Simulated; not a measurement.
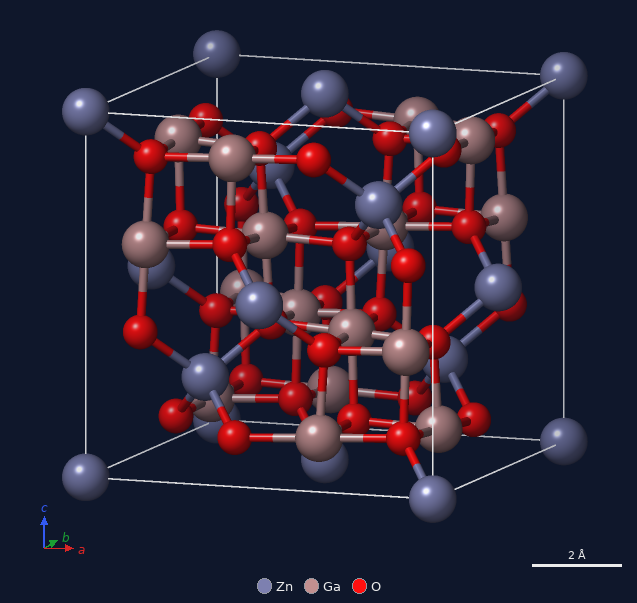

The image is a ball-and-stick drawing of a crystal, viewed slightly off an axis. The parallelepiped is the conventional unit cell. Cell: a = 8.340 Å, b = 8.340 Å, c = 8.340 Å, α = 90.00°, β = 90.00°, γ = 90.00°.

What structure is drawn here?

The material is ZnGa$_{2}$O$_{4}$. The atoms follow space group Fd-3m (No. 227); the Bravais lattice is face-centred cubic. Its structure type: spinel. It has 56 atoms to the cell (8 Zn, 16 Ga, 32 O). The coordination shell of Zn holds four O in a tetrahedral arrangement at about 2.0 Å. Each Ga atom is coordinated by six O in a distorted octahedral arrangement at about 2.0 Å. O is linked to three Ga and one Zn (about 2.0 Å to Ga, 2.0 Å to Zn). The bonds build a three-dimensional framework.

It goes back to a structure listed in the Materials Project. Earlier steps of the study may have refined or changed the cell and positions. It was run through an electronic-structure code as a DFT input.

Time and hardware: a run of the calculation behind this (14 atoms in its input) needed 7.3 s of wall time on 8 threads of Arm Neoverse V1, with a peak memory of 0.87 GiB. The host was shared, and the program was a development build.
